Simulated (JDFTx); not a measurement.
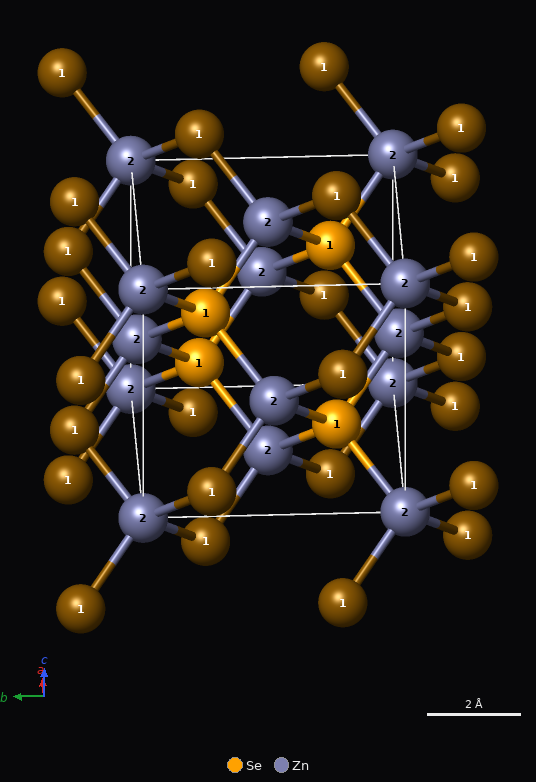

**Figure 1.** The structure as given in the input (ball-and-stick view of the cell 4 times as large as that of the calculation, set on its symmetry axes, seen at an oblique angle; neighbours outside the cell are drawn fainter; atoms are numbered from 1 in the order of the input). An atom can appear more than once, as a periodic image.

ZnSe: single-point calculation at one volume of an equation of state

System: ZnSe (F-43m, 2 atoms in the cell).
Method: Kohn-Sham DFT of a periodic cell, PBEsol, PseudoDojo-SR-PBEsol-0.4.1-standard, no spin polarisation (JDFTx 1.7.0 (patched build)).

The structure derives from an entry of the Crystallography Open Database. It belongs to a series of runs on one base structure; here: volume scaled by 1.0.

Log
```
*************** JDFTx 1.7.0 (patched build) ***************

Input parsed successfully to the following command list (including defaults):
[... the input with its defaults ...]

---------- Setting up symmetries ----------

Found 48 point-group symmetries of the bravais lattice
Found 24 space-group symmetries with basis
Applied RMS atom displacement 0 bohrs to make symmetries exact.

---------- Initializing the Grid ----------
R =
[            0      5.35511      5.35511  ]
[      5.35511            0      5.35511  ]
[      5.35511      5.35511            0  ]
unit cell volume = 307.138
G =
[  -0.586654   0.586654   0.586654  ]
[   0.586654  -0.586654   0.586654  ]
[   0.586654   0.586654  -0.586654  ]
Minimum fftbox size, Smin = [  64  64  64  ]
Chosen fftbox size, S = [  64  64  64  ]

---------- Initializing tighter grid for wavefunction operations ----------
R =
[            0      5.35511      5.35511  ]
[      5.35511            0      5.35511  ]
[      5.35511      5.35511            0  ]
unit cell volume = 307.138
G =
[  -0.586654   0.586654   0.586654  ]
[   0.586654  -0.586654   0.586654  ]
[   0.586654   0.586654  -0.586654  ]
Minimum fftbox size, Smin = [  48  48  48  ]
Chosen fftbox size, S = [  48  48  48  ]

---------- Exchange Correlation functional ----------
Initalized PBEsol GGA exchange.
Initalized PBEsol GGA correlation.

---------- Setting up pseudopotentials ----------
Width of ionic core gaussian charges (only for fluid interactions / plotting) set to 0

Reading pseudopotential file 'pseudo/Se.upf':
  'Se' pseudopotential, 'PBESOL' functional
  Generated using ONCVPSP code by D. R. Hamann
  16 valence electrons, 3 orbitals, 6 projectors, 1001 radial grid points, with lMax = 2
    3D    l: 2   occupation: 10.0   eigenvalue: -1.952113
    4S    l: 0   occupation:  2.0   eigenvalue: -0.635470
    4P    l: 1   occupation:  4.0   eigenvalue: -0.239251
  Core radius for overlap checks: 1.83 bohrs.

Reading pseudopotential file 'pseudo/Zn.upf':
  'Zn' pseudopotential, 'PBESOL' functional
  Generated using ONCVPSP code by D. R. Hamann
  20 valence electrons, 4 orbitals, 6 projectors, 1001 radial grid points, with lMax = 2
    3S    l: 0   occupation:  2.0   eigenvalue: -4.737836
    3P    l: 1   occupation:  6.0   eigenvalue: -3.059602
    3D    l: 2   occupation: 10.0   eigenvalue: -0.373698
    4S    l: 0   occupation:  2.0   eigenvalue: -0.220431
  Core radius for overlap checks: 1.79 bohrs.

Initialized 2 species with 2 total atoms.

Folded 1 k-points by 8x8x8 to 512 k-points.

---------- Setting up k-points, bands, fillings ----------
Adding inversion symmetry to k-mesh for non-inversion-symmetric unit cell.
Reduced to 29 k-points under symmetry.
Computing the number of bands and number of electrons
Calculating initial fillings.
nElectrons:  36.000000   nBands: 25   nStates: 29

----- Setting up reduced wavefunction bases (one per k-point) -----
average nbasis = 4136.818 , ideal nbasis = 4136.479

---------- Setting up ewald sum ----------
Optimum gaussian width for ewald sums = 2.432196 bohr.
Real space sum over 1331 unit cells with max indices [  5  5  5  ]
Reciprocal space sum over 2197 terms with max indices [  6  6  6  ]

---------- Allocating electronic variables ----------
Initializing wave functions:  linear combination of atomic orbitals
Note: number of bands (25) exceeds available atomic orbitals (19)
Se pseudo-atom occupations:   s ( 2 )  p ( 4 )  d ( 10 )
Zn pseudo-atom occupations:   s ( 2 2 )  p ( 6 )  d ( 10 )
	FillingsUpdate:  mu: +0.359981916  nElectrons: 36.000000
LCAOMinimize: Iter:   0  F: -317.8329227221001929  |grad|_K:  1.928e-03  alpha:  1.000e+00
	FillingsUpdate:  mu: +0.343280328  nElectrons: 36.000000
LCAOMinimize: Iter:   1  F: -317.8529304598403655  |grad|_K:  2.909e-05  alpha:  5.874e-01  linmin: -1.571e-02  cgtest:  3.383e-02
LCAOMinimize: Encountered beta<0, resetting CG.
[... 5 lines of inner loops ...]
	FillingsUpdate:  mu: +0.343328601  nElectrons: 36.000000
LCAOMinimize: Iter:   4  F: -317.8529378133181922  |grad|_K:  1.734e-08  alpha:  8.757e-01  linmin: -2.452e-02  cgtest:  1.850e-01
LCAOMinimize: Encountered beta<0, resetting CG.
LCAOMinimize: Converged (|Delta F|<1.000000e-06 for 2 iters).

-------- Electronic minimization -----------
Will mix electronic density at each iteration.
	FillingsUpdate:  mu: +0.343328601  nElectrons: 36.000000
	FillingsUpdate:  mu: +0.333548137  nElectrons: 36.000000
SCF: Cycle:  0   F: -317.921535294408386   dF: -6.860e-02   |Residual|: 9.172e-02   |deigs|: 1.295e-01
	FillingsUpdate:  mu: +0.327001502  nElectrons: 36.000000
SCF: Cycle:  1   F: -317.934321987285728   dF: -1.279e-02   |Residual|: 3.574e-02   |deigs|: 2.510e-02
	FillingsUpdate:  mu: +0.324790886  nElectrons: 36.000000
SCF: Cycle:  2   F: -317.935368402672395   dF: -1.046e-03   |Residual|: 9.279e-03   |deigs|: 8.408e-03
	FillingsUpdate:  mu: +0.325367944  nElectrons: 36.000000
SCF: Cycle:  3   F: -317.935382899894080   dF: -1.450e-05   |Residual|: 3.067e-03   |deigs|: 7.443e-04
	FillingsUpdate:  mu: +0.325926699  nElectrons: 36.000000
SCF: Cycle:  4   F: -317.935387554490148   dF: -4.655e-06   |Residual|: 7.735e-04   |deigs|: 1.103e-03
	FillingsUpdate:  mu: +0.325955907  nElectrons: 36.000000
SCF: Cycle:  5   F: -317.935387991540779   dF: -4.371e-07   |Residual|: 3.946e-04   |deigs|: 1.500e-04
	FillingsUpdate:  mu: +0.326039831  nElectrons: 36.000000
SCF: Cycle:  6   F: -317.935388147375136   dF: -1.558e-07   |Residual|: 8.002e-05   |deigs|: 1.004e-04
	FillingsUpdate:  mu: +0.326036353  nElectrons: 36.000000
SCF: Cycle:  7   F: -317.935388177971163   dF: -3.060e-08   |Residual|: 4.311e-05   |deigs|: 2.705e-05
	FillingsUpdate:  mu: +0.326038346  nElectrons: 36.000000
SCF: Cycle:  8   F: -317.935388187953038   dF: -9.982e-09   |Residual|: 2.289e-05   |deigs|: 2.371e-05
	FillingsUpdate:  mu: +0.326037165  nElectrons: 36.000000
SCF: Cycle:  9   F: -317.935388191952711   dF: -4.000e-09   |Residual|: 6.662e-06   |deigs|: 1.115e-04
	FillingsUpdate:  mu: +0.326037093  nElectrons: 36.000000
SCF: Cycle: 10   F: -317.935388193187237   dF: -1.235e-09   |Residual|: 3.530e-06   |deigs|: 8.470e-05
	FillingsUpdate:  mu: +0.326036796  nElectrons: 36.000000
SCF: Cycle: 11   F: -317.935388193665915   dF: -4.787e-10   |Residual|: 3.162e-06   |deigs|: 2.617e-05
	FillingsUpdate:  mu: +0.326036779  nElectrons: 36.000000
SCF: Cycle: 12   F: -317.935388193827919   dF: -1.620e-10   |Residual|: 6.845e-07   |deigs|: 1.573e-05
SCF: Converged (|Delta E|<1.000000e-09 for 2 iters).

Setting wave functions to eigenvectors of Hamiltonian

# Stress tensor in Cartesian coordinates [Eh/a0^3]:
[  3.99885e-05            0            0  ]
[            0  3.99885e-05            0  ]
[            0            0  3.99885e-05  ]

# Ionic positions in lattice coordinates:
ion Se   0.750000000000000   0.750000000000000   0.750000000000000 1
ion Zn   0.000000000000000   0.000000000000000   0.000000000000000 1

# Forces in Cartesian coordinates:
force Se  -0.000000000000000   0.000000000000000  -0.000000000000000 1
force Zn  -0.000000000000000  -0.000000000000000   0.000000000000000 1

# Energy components:
   Eewald =     -164.3715648428808436
       EH =      124.8142783461807426
     Eloc =     -314.4326019613404242
      Enl =     -100.5249269998214174
      Exc =      -46.2265876435864982
 Exc_core =       12.1399417002013728
       KE =      170.6660732105297598
-------------------------------------
     Etot =     -317.9353881907173331
       TS =        0.0000000031105851
-------------------------------------
        F =     -317.9353881938279187

IonicMinimize: Iter:   0  F: -317.935388193827919  |grad|_K:        nan
IonicMinimize: None of the convergence criteria satisfied after 0 iterations.

#--- Lowdin population analysis ---
# oxidation-state Se -0.987
# oxidation-state Zn +1.205

Dumping 'run.eigStats' ...
	eMin: -4.287293 at state 0 ( [ +0.000000 +0.000000 +0.000000 ] spin 0 )
	HOMO: +0.303282 at state 0 ( [ +0.000000 +0.000000 +0.000000 ] spin 0 )
	mu  : +0.326037
	LUMO: +0.346266 at state 0 ( [ +0.000000 +0.000000 +0.000000 ] spin 0 )
	eMax: +0.868674 at state 17 ( [ +0.000000 +0.375000 +0.375000 ] spin 0 )
	HOMO-LUMO gap: +0.042983
	Optical gap  : +0.042983 at state 0 ( [ +0.000000 +0.000000 +0.000000 ] spin 0 )
Done!
```

This output came from the following input.

The input
```
lattice Face-Centered Cubic 10.7102117839
coords-type Lattice
ion Se     0.7500000000     0.7500000000     0.7500000000 1
ion Zn     0.0000000000     0.0000000000     0.0000000000 1

ion-species pseudo/Se.upf
ion-species pseudo/Zn.upf
elec-cutoff 43 344
elec-ex-corr gga-PBEsol
kpoint-folding 8 8 8
elec-smearing Fermi 0.0018374661
elec-n-bands 25
electronic-SCF nIterations 100 energyDiffThreshold 1e-09
electronic-minimize nIterations 30 energyDiffThreshold 1e-7
forces-output-coords Cartesian

dump-name run.$VAR
dump End Ecomponents EigStats BandEigs Kpoints Forces Stress
```

Launch command:
```bash
jdftx -c 1 -i ZnSe.in -o ZnSe.out
```

Results in brief

| quantity | value |
| --- | --- |
| outcome | converged |
| space group (tolerance 0.01 Å) | F-43m (216) |
| electrons treated | 36 |
| free energy | −8651.4626 eV |
| gap on the k-point mesh | 1.17 eV |
| pressure | −1.18 GPa |
| largest force (length of the vector) | under 0.001 eV/Å |
| hardware | 1 thread of Arm Neoverse V2, 24 GiB of memory available, shared host |
| wall time | 2.4 min |
| peak memory | 0.17 GiB |
